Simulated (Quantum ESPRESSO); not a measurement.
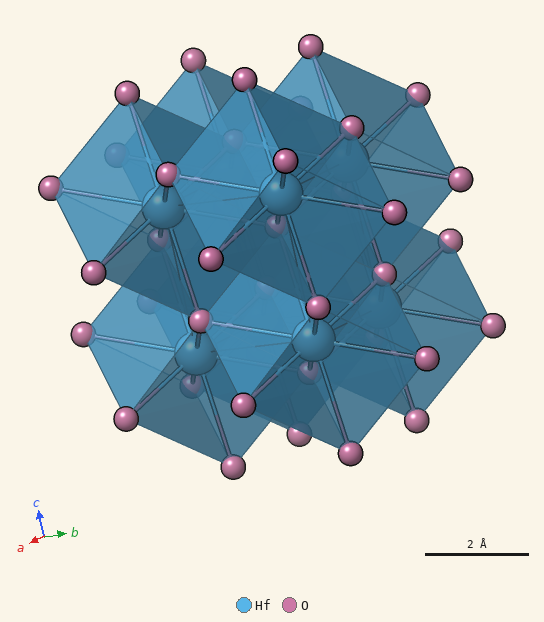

Fig. 1: The input geometry (polyhedral view of the reduced cell, seen slightly off an axis; polyhedra are completed across the faces of the cell). An atom can appear more than once, as a periodic image.

# Projected density-of-states run, with input and output: HfO₂ (part 1 of 2)

System: HfO₂ (P1, 3 atoms in the cell).
Method: Kohn-Sham DFT of a periodic cell, BLYP, GBRV 1.5 LDA, no spin polarisation (Quantum ESPRESSO 7.5).

The structure derives from an entry of the Crystallography Open Database.

**The program's output**
```
This program is part of the open-source Quantum ESPRESSO suite
     for quantum simulation of materials; please cite
         "P. Giannozzi et al., J. Phys.:Condens. Matter 21 395502 (2009);
         "P. Giannozzi et al., J. Phys.:Condens. Matter 29 465901 (2017);
         "P. Giannozzi et al., J. Chem. Phys. 152 154105 (2020);
          URL
     in publications or presentations arising from this work. More details at

     IMPORTANT: XC functional enforced from input :
     Exchange-correlation= BLYP
                           (   1   3   1   3   0   0   0)
     Any further DFT definition will be discarded
     Please, verify this is what you really want

     G-vector sticks info
     --------------------
     sticks:   dense  smooth     PW     G-vecs:    dense   smooth      PW
     Sum        1083     531    183                25811     9087    1789

     Using Slab Decomposition

     bravais-lattice index     =            0
     lattice parameter (alat)  =       7.0215  a.u.
     unit-cell volume          =     223.8162 (a.u.)^3
     number of atoms/cell      =            3
     number of atomic types    =            2
     number of electrons       =        24.00
     number of Kohn-Sham states=           19
     kinetic-energy cutoff     =      45.0000  Ry
     charge density cutoff     =     360.0000  Ry
     scf convergence threshold =      6.0E-10
     mixing beta               =       0.5000
     number of iterations used =            8  plain     mixing
     Exchange-correlation= BLYP
                           (   1   3   1   3   0   0   0)

     celldm(1)=   7.021496  celldm(2)=   0.000000  celldm(3)=   0.000000
     celldm(4)=   0.000000  celldm(5)=   0.000000  celldm(6)=   0.000000

     crystal axes: (cart. coord. in units of alat)
               a(1) = (   0.038443   0.719946   0.692965 )
               a(2) = (   0.651081   0.065572   0.665836 )
               a(3) = (   0.726323   0.768060  -0.009671 )

     reciprocal axes: (cart. coord. in units 2 pi/alat)
               b(1) = ( -0.791951  0.757727  0.699780 )
               b(2) = (  0.833965 -0.779039  0.763106 )
               b(3) = (  0.671142  0.658231 -0.721092 )

     PseudoPot. # 1 for Hf read from file:
     hf_lda_v1.uspp.F.UPF
     Pseudo is Ultrasoft + core correction, Zval = 12.0
     Generated by new atomic code, or converted to UPF format
     Using radial grid of  921 points,  8 beta functions with:
                l(1) =   0
                l(2) =   0
                l(3) =   0
                l(4) =   1
                l(5) =   1
                l(6) =   2
                l(7) =   2
                l(8) =   3
     Q(r) pseudized with  6 coefficients,  rinner =    1.200   1.200   1.200
                                                       1.200   1.200   1.200
                                                       1.200

     PseudoPot. # 2 for O  read from file:
     o_lda_v1.2.uspp.F.UPF
     Pseudo is Ultrasoft + core correction, Zval =  6.0
     Generated by new atomic code, or converted to UPF format
     Using radial grid of  737 points,  5 beta functions with:
                l(1) =   0
                l(2) =   0
                l(3) =   1
                l(4) =   1
                l(5) =   2
     Q(r) pseudized with  8 coefficients,  rinner =    0.900   0.900   0.900
                                                       0.900   0.900

     atomic species   valence    mass     pseudopotential
     Hf               12.00   178.49000     Hf( 1.00)
     O                 6.00    15.99900     O ( 1.00)

     No symmetry found

   Cartesian axes

     site n.     atom                  positions (alat units)
         1        Hf     tau(   1) = (   0.7658411   1.4864166   0.6833361  )
         2        O      tau(   2) = (   0.3562276   0.3926245   0.3351019  )
         3        O      tau(   3) = (   1.0585456   1.1625414   1.0139864  )

     number of k points=   406  Fermi-Dirac smearing, width (Ry)=  0.0100

     Number of k-points >= 100: set verbosity='high' to print them.

     Dense  grid:    25811 G-vectors     FFT dimensions: (  45,  40,  45)

     Smooth grid:     9087 G-vectors     FFT dimensions: (  30,  27,  32)

     Check: negative core charge=   -0.000002

     Initial potential from superposition of free atoms

     starting charge      22.0000, renormalised to      24.0000

     negative rho (up, down):  1.169E-01 0.000E+00
     Starting wfcs are   21 randomized atomic wfcs

     Self-consistent Calculation

     iteration #  1     ecut=    45.00 Ry     beta= 0.50
     Davidson diagonalization with overlap
     ethr =  1.00E-02,  avg # of iterations =  2.4

     negative rho (up, down):  1.117E-01 0.000E+00

     total energy              =    -223.89982228 Ry
     estimated scf accuracy    <       1.26990506 Ry

     iteration #  2     ecut=    45.00 Ry     beta= 0.50
     Davidson diagonalization with overlap
     ethr =  5.29E-03,  avg # of iterations =  2.0

     negative rho (up, down):  1.118E-01 0.000E+00

     total energy              =    -224.11069736 Ry
     estimated scf accuracy    <       0.28176815 Ry

     iteration #  3     ecut=    45.00 Ry     beta= 0.50
     Davidson diagonalization with overlap
     ethr =  1.17E-03,  avg # of iterations =  2.0

     negative rho (up, down):  1.130E-01 0.000E+00

     total energy              =    -224.15408402 Ry
     estimated scf accuracy    <       0.02880426 Ry

     iteration #  4     ecut=    45.00 Ry     beta= 0.50
     Davidson diagonalization with overlap
     ethr =  1.20E-04,  avg # of iterations =  2.3

     negative rho (up, down):  1.141E-01 0.000E+00

     total energy              =    -224.16016457 Ry
     estimated scf accuracy    <       0.00125347 Ry

     iteration #  5     ecut=    45.00 Ry     beta= 0.50
     Davidson diagonalization with overlap
     c_bands:  1 eigenvalues not converged
     ethr =  5.22E-06,  avg # of iterations =  3.0

     negative rho (up, down):  1.143E-01 0.000E+00

     total energy              =    -224.16038307 Ry
     estimated scf accuracy    <       0.00041616 Ry

     iteration #  6     ecut=    45.00 Ry     beta= 0.50
     Davidson diagonalization with overlap
     ethr =  1.73E-06,  avg # of iterations =  2.0

     negative rho (up, down):  1.143E-01 0.000E+00

     total energy              =    -224.16049705 Ry
     estimated scf accuracy    <       0.00004955 Ry

     iteration #  7     ecut=    45.00 Ry     beta= 0.50
     Davidson diagonalization with overlap
     ethr =  2.06E-07,  avg # of iterations =  1.0

     negative rho (up, down):  1.143E-01 0.000E+00

     total energy              =    -224.16050111 Ry
     estimated scf accuracy    <       0.00000350 Ry

     iteration #  8     ecut=    45.00 Ry     beta= 0.50
     Davidson diagonalization with overlap
     ethr =  1.46E-08,  avg # of iterations =  1.0

     negative rho (up, down):  1.142E-01 0.000E+00

     total energy              =    -224.16050131 Ry
     estimated scf accuracy    <       0.00000042 Ry

     iteration #  9     ecut=    45.00 Ry     beta= 0.50
     Davidson diagonalization with overlap
     ethr =  1.74E-09,  avg # of iterations =  1.1

     negative rho (up, down):  1.142E-01 0.000E+00

     total energy              =    -224.16050132 Ry
     estimated scf accuracy    <       0.00000006 Ry

     iteration # 10     ecut=    45.00 Ry     beta= 0.50
     Davidson diagonalization with overlap
     ethr =  2.58E-10,  avg # of iterations =  1.4

     negative rho (up, down):  1.142E-01 0.000E+00

     End of self-consistent calculation

     Number of k-points >= 100: set verbosity='high' to print the bands.

     the Fermi energy is    14.3447 ev

!    total energy              =    -224.16050133 Ry
     estimated scf accuracy    <          2.4E-10 Ry
     smearing contrib. (-TS)   =      -0.00000002 Ry
     internal energy E=F+TS    =    -224.16050131 Ry

     The total energy is F=E-TS. E is the sum of the following terms:
     one-electron contribution =     -28.05512865 Ry
     hartree contribution      =      28.78244024 Ry
     xc contribution           =     -90.54947225 Ry
     ewald contribution        =    -134.33834065 Ry

     convergence has been achieved in  10 iterations

     negative rho (up, down):  1.142E-01 0.000E+00

     Forces acting on atoms (cartesian axes, Ry/au):

     atom    1 type  1   force =    -0.00381735    0.00358465   -0.00210553
     atom    2 type  2   force =    -0.02850465    0.01487115   -0.03851912
     atom    3 type  2   force =     0.03232201   -0.01845581    0.04062466

     Total force =     0.074732     Total SCF correction =     0.000009

     Computing stress (Cartesian axis) and pressure

     negative rho (up, down):  1.142E-01 0.000E+00
          total   stress  (Ry/bohr**3)                   (kbar)     P=       95.29
   0.00142405  -0.00109234   0.00048167          209.48     -160.69       70.86
  -0.00109234  -0.00025689  -0.00045663         -160.69      -37.79      -67.17
   0.00048167  -0.00045663   0.00077610           70.86      -67.17      114.17

=------------------------------------------------------------------------------=
   JOB DONE.
=------------------------------------------------------------------------------=
```

**File pp_density.out**
```
This program is part of the open-source Quantum ESPRESSO suite
     for quantum simulation of materials; please cite
         "P. Giannozzi et al., J. Phys.:Condens. Matter 21 395502 (2009);
         "P. Giannozzi et al., J. Phys.:Condens. Matter 29 465901 (2017);
         "P. Giannozzi et al., J. Chem. Phys. 152 154105 (2020);
          URL
     in publications or presentations arising from this work. More details at

     ./tmp/pwscf.save/

     IMPORTANT: XC functional enforced from input :
     Exchange-correlation= BLYP
                           (   1   3   1   3   0   0   0)
     Any further DFT definition will be discarded
     Please, verify this is what you really want

     G-vector sticks info
     --------------------
     sticks:   dense  smooth     PW     G-vecs:    dense   smooth      PW
     Sum        1083     531    183                25811     9087    1789

     Using Slab Decomposition

     Check: negative core charge=   -0.000002

     negative rho (up, down):  1.142E-01 0.000E+00

     Calling punch_plot, plot_num =   0
     Writing data to file  density.dat
     Reading data from file  density.dat

     Writing data to be plotted to file density.cube
     Plot Type: 3D                     Output format: Gaussian cube

=------------------------------------------------------------------------------=
   JOB DONE.
=------------------------------------------------------------------------------=
```

**File pp_potential.out**
```
This program is part of the open-source Quantum ESPRESSO suite
     for quantum simulation of materials; please cite
         "P. Giannozzi et al., J. Phys.:Condens. Matter 21 395502 (2009);
         "P. Giannozzi et al., J. Phys.:Condens. Matter 29 465901 (2017);
         "P. Giannozzi et al., J. Chem. Phys. 152 154105 (2020);
          URL
     in publications or presentations arising from this work. More details at

     ./tmp/pwscf.save/

     IMPORTANT: XC functional enforced from input :
     Exchange-correlation= BLYP
                           (   1   3   1   3   0   0   0)
     Any further DFT definition will be discarded
     Please, verify this is what you really want

     G-vector sticks info
     --------------------
     sticks:   dense  smooth     PW     G-vecs:    dense   smooth      PW
     Sum        1083     531    183                25811     9087    1789

     Using Slab Decomposition

     Check: negative core charge=   -0.000002

     negative rho (up, down):  1.142E-01 0.000E+00

     Calling punch_plot, plot_num =  11
     Writing data to file  potential.dat
     Reading data from file  potential.dat

     Writing data to be plotted to file potential.cube
     Plot Type: 3D                     Output format: Gaussian cube

=------------------------------------------------------------------------------=
   JOB DONE.
=------------------------------------------------------------------------------=
```

**File nscf.out**
```
This program is part of the open-source Quantum ESPRESSO suite
     for quantum simulation of materials; please cite
         "P. Giannozzi et al., J. Phys.:Condens. Matter 21 395502 (2009);
         "P. Giannozzi et al., J. Phys.:Condens. Matter 29 465901 (2017);
         "P. Giannozzi et al., J. Chem. Phys. 152 154105 (2020);
          URL
     in publications or presentations arising from this work. More details at

     IMPORTANT: XC functional enforced from input :
     Exchange-correlation= BLYP
                           (   1   3   1   3   0   0   0)
     Any further DFT definition will be discarded
     Please, verify this is what you really want

     Atomic positions and unit cell read from directory:
     ./tmp/pwscf.save/

     [opt_tetra]  Optimized tetrahedron method is used.

     G-vector sticks info
     --------------------
     sticks:   dense  smooth     PW     G-vecs:    dense   smooth      PW
     Sum        1083     531    183                25811     9087    1803

     Using Slab Decomposition

     bravais-lattice index     =            0
     lattice parameter (alat)  =       7.0215  a.u.
     unit-cell volume          =     223.8162 (a.u.)^3
     number of atoms/cell      =            3
     number of atomic types    =            2
     number of electrons       =        24.00
     number of Kohn-Sham states=           19
     kinetic-energy cutoff     =      45.0000  Ry
     charge density cutoff     =     360.0000  Ry
     Exchange-correlation= BLYP
                           (   1   3   1   3   0   0   0)

     celldm(1)=   7.021496  celldm(2)=   0.000000  celldm(3)=   0.000000
     celldm(4)=   0.000000  celldm(5)=   0.000000  celldm(6)=   0.000000

     crystal axes: (cart. coord. in units of alat)
               a(1) = (   0.038443   0.719946   0.692965 )
               a(2) = (   0.651081   0.065572   0.665836 )
               a(3) = (   0.726323   0.768060  -0.009671 )

     reciprocal axes: (cart. coord. in units 2 pi/alat)
               b(1) = ( -0.791951  0.757727  0.699780 )
               b(2) = (  0.833965 -0.779039  0.763106 )
               b(3) = (  0.671142  0.658231 -0.721092 )
```

Run time: the Quantum ESPRESSO run behind this (3 atoms in its input) took 4.6 min on one thread of AMD EPYC 7R13 (Zen 3). The host was shared with other jobs.
